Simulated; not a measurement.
A point defect in AlIn2N3. A set of calculations on one system.

Supercell: a = 8.10 Å, b = 8.10 Å, c = 11.65 Å, α = 103.86°, β = 108.81°, γ = 101.02°.

Level of theory: DFT PBE, scalar-relativistic, plane waves, PAW.

Core electrons are frozen (PAW), so the maps are meaningful between the atoms, not at the nuclei.

### 1. The defect

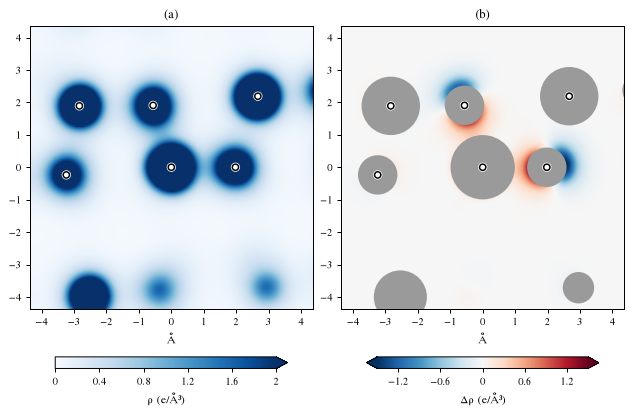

A point defect in AlIn2N3, in a 48-site supercell (relaxed): (a) valence pseudo-density and (b) its difference from the perfect crystal, on a plane through the defect site (centre) and two of its neighbours; periodic copies of the defect may show near the edges. Circles mark nuclei; grey discs cover the cores in (b).

Host space group Cmc2_1; k mesh 2×2×2, Gaussian smearing of 0.05 eV; spin-polarised. The host cell comes from a database of computed structures, not from a measurement. Periodic copies of the defect are only 8.1 Å apart, so its states may overlap. The defect started at one place with small seeded moments; other sites and spin states weren't tried.

Question: Which defect is it: an aluminium vacancy, Nb on an indium site or a nitrogen vacancy?

Answer: Nb on an indium site: the site holds an atom whose density differs from that of its host twins. Counted by group (filled d shells left out), the cell holds 2 valence electrons more than the perfect one, and no moment.

### 2. States near the Fermi level

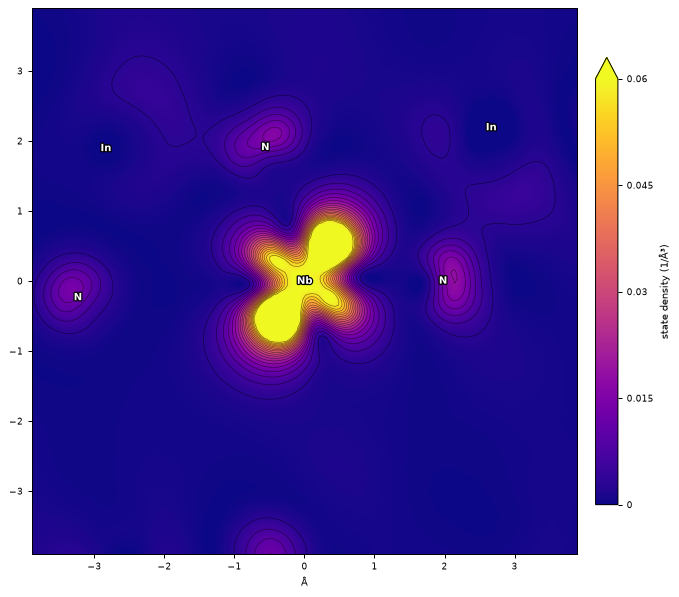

Nb on an indium site in AlIn2N3 (48-site supercell, relaxed). Density of the Kohn–Sham states between −0.25 and +0.25 eV from the Fermi level, scaled to one electron: a map on a plane through the defect site (centre) and two of its neighbours; periodic copies of the defect may show near the edges.

Question: Is this a localised defect state, and where does it sit?

Answer: The summed density of these states is spread over much of the cell: about 40 % lies on the five atoms within 2.1 Å of the site, out of 48. The largest shares are on the Nb atom at the site (25 %).
- Shares are sums over atomic cells sized by the Bader volumes.
- The cell has no gap at its Fermi level, and in so small a cell a shallow state also piles up near the site, so this doesn't show a bound level.
- Projected on a minimal set of atomic orbitals, a measure other than the cells, its character is Nb 4d (30 %), N 2p (25 %) and In 5s (15 %).
- The window holds 3.8 one-electron states a cell.
- The perfect supercell's gap on this k mesh is 0.9 eV (semilocal functionals narrow gaps, and a coarse mesh can miss the band edges).

### 3. Changing the charge

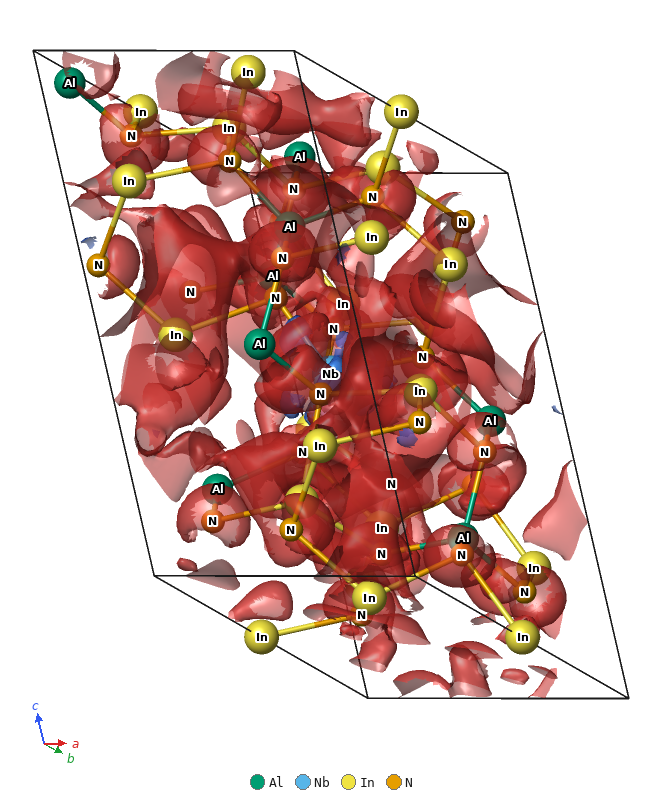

*Nb on an indium site in AlIn2N3 (48-site supercell, charge +1 at the neutral defect's positions). Change of density from the neutral defect, for each electron removed, positive where density is lost: red surfaces at +0.002 and blue ones at −0.002 1/Å³, in the supercell (defect at the centre) seen at an oblique angle (the regions close to the nuclei are left out). Cores are masked to 0.8 Å (Al), 1.0 Å (Nb), 0.9 Å (In) and 0.6 Å (N).*

Host space group Cmc2_1; k mesh 2×2×2, Gaussian smearing of 0.05 eV; spin-polarised; the charge is compensated by a uniform background, with no correction for the cell's size. The host cell comes from a database of computed structures, not from a measurement. Periodic copies of the defect are only 8.1 Å apart, so its states may overlap. The defect started at one place with small seeded moments; other sites and spin states weren't tried.

Question: Where does the charge come from or go?

Answer: The map is the change of the whole density, so it holds the host's screening as well as the carrier: about 10 % of it stands above the even share that like atoms far from the site hold, and about 15 % lies on the five atoms within 2.1 Å of the site, out of 48. Shares are sums over atomic cells sized by the Bader volumes. Neither charge state keeps a moment in this calculation; in the one with an odd electron count both spins share partly filled bands, which isn't shown to be the ground state. The charged cell has no gap at its Fermi level and the moment changes by less than the charge: the charge is exchanged largely with partly filled bands or levels, so in this small cell it isn't a clean charge state of the defect, whatever the isolated defect does. The neutral cell has no gap at its Fermi level: its highest electrons sit in a partly filled band, so moments needn't be whole; PBE's narrow gaps, its spreading of carriers and the small cell can add to this.

Run times: 120 s (neutral defect), 5.9 s (perfect supercell), 89 s (state densities) and 120 s (charged defect), on 4 threads of AMD EPYC 9R45 96-Core Processor (Zen 5), with other jobs on the host.
